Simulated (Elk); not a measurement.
## Energy of ZrN along an even scaling of the cell

System: ZrN (Fm-3m, 2 atoms in the cell).
Method: Kohn-Sham DFT of a periodic cell, LDA, APW+lo converged, no spin polarisation (Elk 11.2.3 (patched build)).

The 7 runs differ only in the geometry, by an even scaling of the cell at fixed fractional positions. The structure derives from an entry of the Crystallography Open Database.

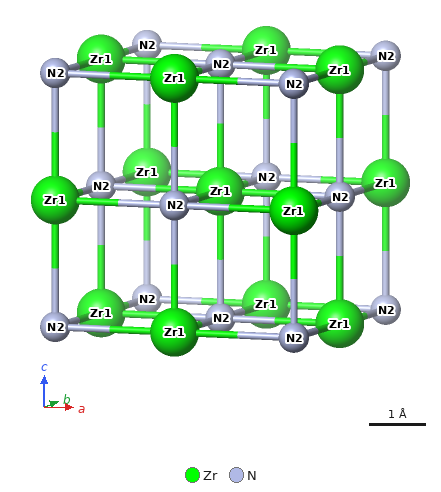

Figure 1. The structure of run 4 (ball-and-stick view of the cell 4 times as large as that of the calculation, set on its symmetry axes, seen slightly off an axis; atoms are numbered from 1 in the order of the input). An atom can appear more than once, as a periodic image.

**Input of run 4**
```
tasks
  0

xctype
  3

rgkmax
  10.0

gmaxvr
  20.0

lmaxapw
  10

lmaxo
  8

nrmtscf
  1.5

nxlo
  2

lorbcnd
  .true.

nempty
  8

epspot
  1e-06

epsengy
  1e-05

maxscl
  120

stype
  3

swidth
  0.001837466

tforce
  .true.

sppath
  './'

avec
  0.00000000000 4.34637008664 4.34637008664
  4.34637008664 0.00000000000 4.34637008664
  4.34637008664 4.34637008664 0.00000000000

atoms
  2
  'Zr.in'
  1
  0.5000000000 0.5000000000 0.5000000000   0.000 0.000 0.000
  'N.in'
  1
  0.0000000000 0.0000000000 0.0000000000   0.000 0.000 0.000

ngridk
  10 10 10
```

Command:
```bash
OMP_NUM_THREADS=2 elk
```

Run 5 has the same physical settings and fractional positions; its lattice vectors (Å) are:
```
   0.000000    2.315232    2.315232
   2.315232    0.000000    2.315232
   2.315232    2.315232    0.000000
```

**Results, with one run withheld**

| run | volume per atom (Å³) | free energy per atom, from the lowest run given (meV) |
| --- | --- | --- |
| 1 | 11.437 | 0.83 |
| 2 | 11.680 | 0.00 |
| 3 | 11.924 | 7.82 |
| 4 | 12.167 | 23.35 |
| 5 | 12.410 | ? |
| 6 | 12.654 | 74.44 |
| 7 | 12.897 | 108.59 |

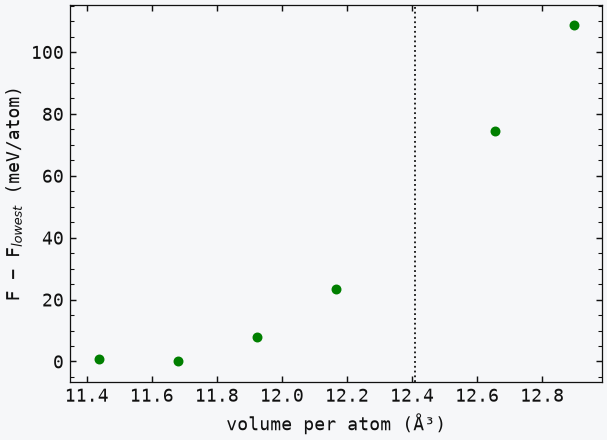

Figure 2. Free energy per atom of the runs given; the dotted line marks run 5.

Estimate the energy of run 5 from the others.

A cubic polynomial in V^(−2/3) (the Birch–Murnaghan form), fitted to the 6 runs given, misses them by at most 0.01 meV per atom. With x = V^(−2/3) − 0.18965 Å⁻², it reads F = 18.904 − 6851.9 x + 5.9461e+05 x² + 4.2666e+05 x³ (meV per atom). At run 5 it gives 45.74 meV per atom, and the run itself gives 45.81. The fit has its minimum at 11.580 Å³ per atom, where V d²F/dV² gives 283 GPa: the bulk modulus at this level, since symmetry fixes the shape and the positions.

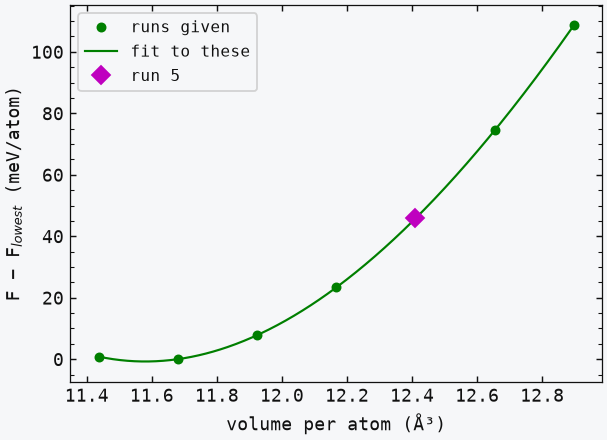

Figure 3. The fit and the withheld run.

**End of the output (run 5)**
```
[...]



Charges :
 core                        :    30.00000000
 valence                     :    17.00000000
 interstitial                :    3.330524866
 muffin-tins (core leakage)
  species : 1 (Zr)
   atom 1                    :    37.55515412     (  0.1088503558E-04)
  species : 2 (N)
   atom 1                    :    6.114321015     ( -0.5413559823E-08)
 total in muffin-tins        :    43.66947513
 total calculated charge     :    46.99985727
 total charge                :    47.00000000
 error                       :   0.1427308201E-03

┌──────────────────────────────┐
│ Self-consistent loop stopped │
└──────────────────────────────┘

Wrote STATE.OUT

Forces :
 species :    1 (Zr)
  atom :    1
   Hellmann-Feynman          :     0.00000000    0.00000000   -0.00000000
   IBS                       :     0.00000000   -0.00000000    0.00000000
   total force               :     0.00000000    0.00000000    0.00000000
   total magnitude           :     0.00000000
 species :    2 (N)
  atom :    1
   Hellmann-Feynman          :    -0.00000000    0.00000000    0.00000000
   IBS                       :     0.00000000   -0.00000000   -0.00000000
   total force               :    -0.00000000   -0.00000000   -0.00000000
   total magnitude           :     0.00000000
```

Notes: The cell holds an odd number of electrons but the run has no spin polarisation.

Run times: 7 timed runs behind this (LDA equation of state; inputs of 2 atoms) took 35 to 39 s of wall time each (median 38 s), on 2 threads of Arm Neoverse V2. The hosts were shared with other jobs, which can slow a run.
